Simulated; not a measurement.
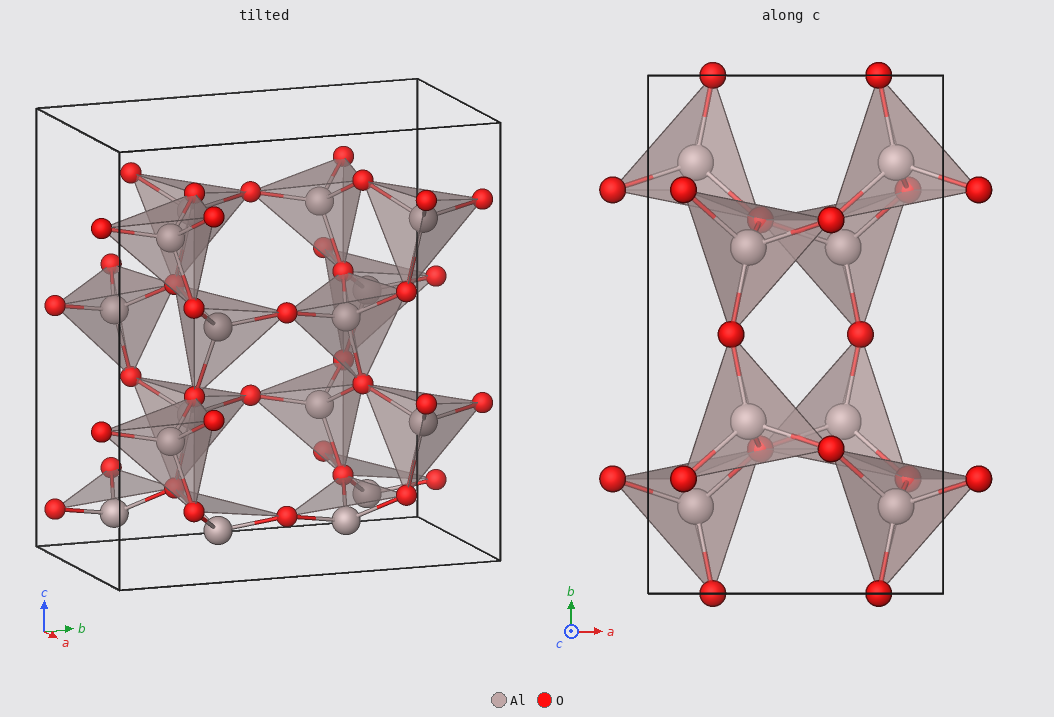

View slightly off an axis and along the c axis, drawn as a polyhedral model. The lines enclose the conventional unit cell; boundary atoms appear with their images. A few atoms beyond the faces are included.

Al$_{2}$O$_{3}$, space group Cm (No. 8), a = 5.51 Å, b = 9.67 Å, c = 10.61 Å, α = 90.00°, β = 90.00°, γ = 90.00°.

Computational set-up: unnamed code, DFT r2SCAN, scalar-relativistic, plane waves, PAW, wavefunction cutoff 500 eV, k-points about 0.26 Å⁻¹ apart, Gaussian smearing of 0.05 eV, no spin polarisation.

### What is the electronic character?

A semiconductor at this level, with a gap of 2.49 eV on the k-mesh (the true edges may lie between mesh points, so the gap can be somewhat smaller).

### State the hydrostatic pressure.

The computed pressure is -3.4 GPa (stretched: it would shrink). The stress isn't hydrostatic: its largest component is 8.7 GPa in size.

The initial geometry was a structure listed in the Materials Project. The crystal was then opened or pressed together across a cut. It went into a calculation with the program.

At this level of theory the run's own cell isn't at rest (forces up to 2.1 eV/Å), so its distances can differ from those at equilibrium, the more so the softer the solid.

Cost: the r2SCAN single point behind this (20 atoms in its input) took 46 s of wall time on 2 threads of Arm Neoverse V1, with a peak memory of 1.2 GiB. Command: `dft run input.yaml --threads 2 --pin off --max-ram 5120MiB --backend cpu --events-out ev --progress --plain --runs-dir out`. The host was shared, and the program was a development build.
